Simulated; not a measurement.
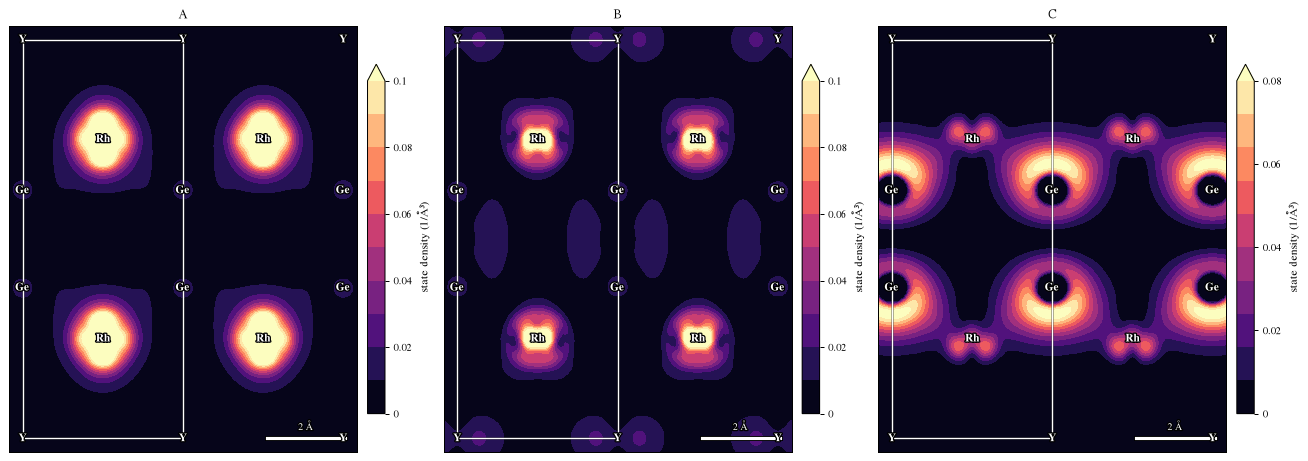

YGe₂Rh₂: densities of the states in three energy windows, on the (010) plane of the conventional cell.

Space group I4/mmm; the calculation finds a residual pressure of about 5 GPa at this fixed cell.

The calculation used an electronic-structure code, DFT PBE, scalar-relativistic, plane waves, PAW.

The plotted fields are those of the smooth pseudo-waves, so they aren't physical inside the PAW spheres.

```
CELL_PARAMETERS angstrom
4.10300 0.00000 0.00000
0.00000 4.10300 0.00000
0.00000 0.00000 10.20700
ATOMIC_POSITIONS crystal
Y 0.00000 0.00000 0.00000
Y 0.50000 0.50000 0.50000
Ge 0.00000 0.00000 0.37800
Ge 0.50000 0.50000 0.87800
Ge 0.50000 0.50000 0.12200
Ge 0.00000 0.00000 0.62200
Rh 0.00000 0.50000 0.25000
Rh 0.50000 0.00000 0.75000
Rh 0.50000 0.00000 0.25000
Rh 0.00000 0.50000 0.75000
```

Q: The windows, about the Fermi level, are −9.9 to −8.1 eV, −4.2 to −2.1 eV and −0.25 to +0.25 eV. Which panel shows which?

A: Panel A: −4.2 to −2.1 eV, the middle third of the occupied valence band, mainly Rh 4d (75 %) and Ge 4p (15 %).
Panel B: −0.25 to +0.25 eV, the states at the Fermi level, mainly Rh 4d (45 %), Y 4d (30 %) and Ge 4p (20 %).
Panel C: −9.9 to −8.1 eV, a separate group of bands, mainly Ge 4s (55 %), Rh 4d (15 %) and Ge 4p (10 %).
The characters are Löwdin shares on a minimal set of atomic orbitals. At the bottom of an sp band the diffuse p orbitals of such a set take a share of s-like charge between the atoms, so the p share there is overstated.

The run took 30 s on 2 threads of Arm Neoverse N1 (shared host), peak memory 0.61 GiB.
